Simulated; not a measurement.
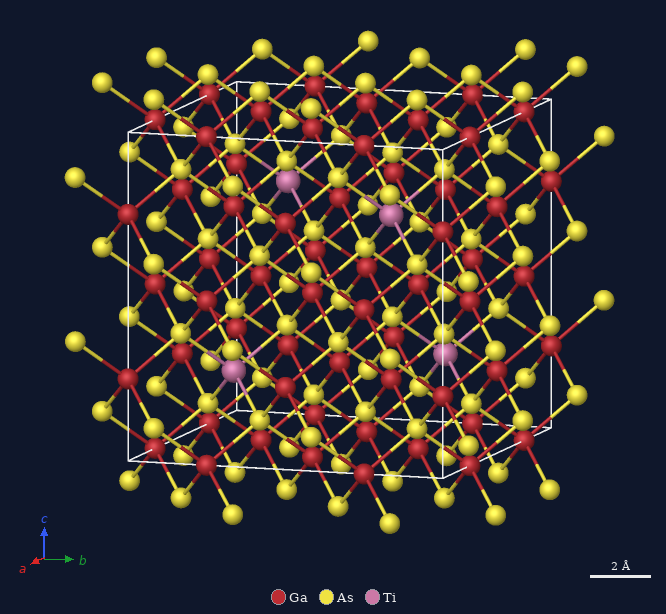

A ball-and-stick rendering, viewed slightly off an axis. The drawn cell (a repeat of the simulation cell) is outlined; an atom on or near a face, edge or corner is repeated at each equivalent position. Some atoms of the next cells are drawn as well.

The box has a = 11.21 Å, b = 11.21 Å, c = 11.21 Å, α = 90.00°, β = 90.00°, γ = 90.00°.

Bond cut-offs: As–Ga up to 3.06 Å, As–Ti up to 3.07 Å (cut-off distances).

The composition is TiGa7As8.

> Describe the environment of the Ga atoms.

Each Ga has four As in a tetrahedral arrangement at about 2.4 Å.

> To which atoms is each Ti bonded?

Four As in a tetrahedral arrangement at about 2.4 Å.

> In how many dimensions do the bonds extend?

The bonds build a three-dimensional framework.

Provenance: a structure listed in the Materials Project, repeated into a supercell with a point defect put in. The atoms were relaxed in a fixed cell with the program, DFT LDA, scalar-relativistic, plane waves, PAW.

The LDA relaxation behind this (16 atoms in its input) took 2 min on 4 threads of Intel Xeon at 2.7 GHz, with a peak memory of 1.9 GiB. The host was shared, so the time is rough. The program was a development build.
